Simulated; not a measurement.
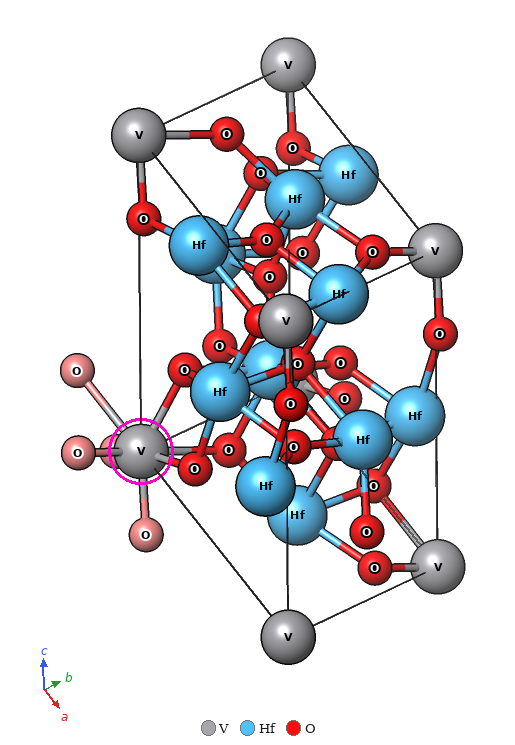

The image is a ball-and-stick drawing of a crystal, viewed slightly off an axis. One simulation cell is framed, with atoms on its boundary repeated. The neighbours of the ringed atom that lie outside the box are added in fainter colours.

The cell is given by a = 6.691 Å, b = 7.264 Å, c = 7.264 Å, α = 90.91°, β = 116.23°, γ = 116.23°.

The composition is Hf₇VO₁₆.

Q: Give the coordination environment of Hf.

A: Each Hf has seven O at about 2.0 to 2.3 Å. Some metal-metal contacts may not be counted.

Q: Name the atom inside the ring and give its neighbours.

A: It is the only vanadium atom in the cell, bonded to seven O at about 1.8 to 2.4 Å.

Q: How far does the bonding extend?

A: The bonds build a three-dimensional framework.

Source of the structure: a structure listed in the Materials Project, repeated into a supercell with a point defect put in. The atoms were relaxed in a fixed cell with the program, DFT PBEsol, scalar-relativistic, plane waves, PAW.

Run time: the PBEsol relaxation behind this (24 atoms in its input) needed 99 s of wall time on 8 threads of Arm Neoverse V1, with a peak memory of 2 GiB. The host was shared, and the program was a development build.
